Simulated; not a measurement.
Structure data:

```
Zr O
1.0
     5.23338    0.00000    0.00000
     0.00000    5.23338    0.00000
     0.00000    0.00000    4.45807
Zr O
4 2
Direct
  0.25000 0.25000 0.75000
  0.75000 0.25000 0.25000
  0.25000 0.75000 0.25000
  0.75000 0.75000 0.75000
  0.00000 0.00000 0.00000
  0.50000 0.50000 0.50000
```

What would you see if this were drawn?

Answer. Formula: Zr$_{2}$O. The lattice is primitive tetragonal and the space group P4_2/nnm (No. 134). Atoms per cell: 6 (4 Zr, 2 O). Each Zr is bonded to two O in a linear arrangement at 2.16 Å. Each O is bonded to four Zr in a distorted tetrahedral arrangement at 2.16 Å. Some metal-metal contacts may not be counted. The bonds build a three-dimensional framework.

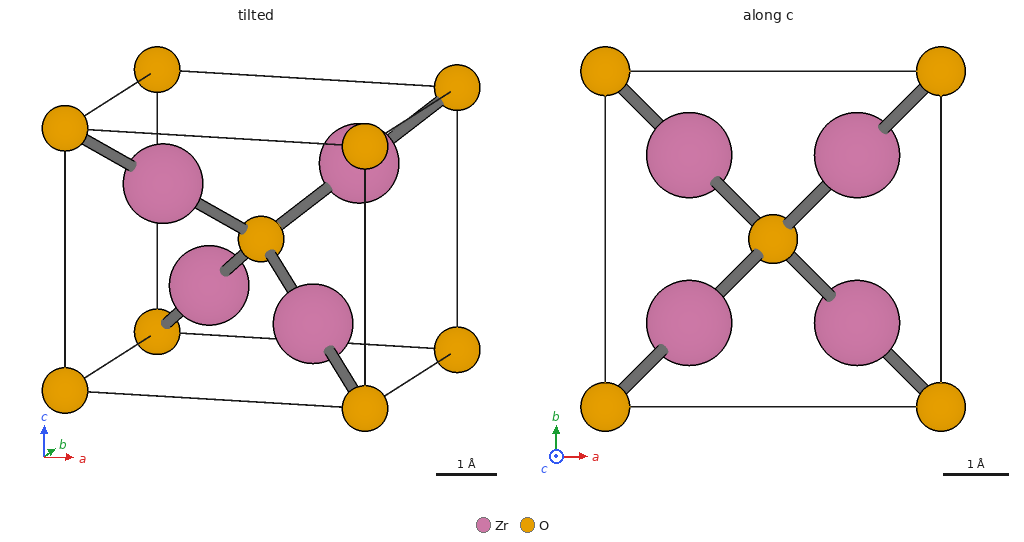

Ball-and-stick representation of a periodic structure, projected slightly off an axis and along the c axis. The conventional unit cell is outlined; an atom on or near a face, edge or corner is repeated at each equivalent position.

It derives from a structure listed in the Materials Project. The cell was then strained or its atoms displaced on purpose. It went into a calculation with the program.

At this level of theory the run's own cell isn't at rest (stretched, at -9 GPa), so its distances can differ from those at equilibrium, the more so the softer the solid.

The r2SCAN single point behind this (6 atoms in its input) took 18 s of wall time on 2 threads of Intel Xeon 6975P-C (Granite Rapids), with a peak memory of 0.98 GiB. The command was `dft run input.yaml --threads 2 --pin off --max-ram 5120MiB --backend cpu --events-out ev --progress --plain --runs-dir out`. The host was shared with other jobs. The program was a development build.
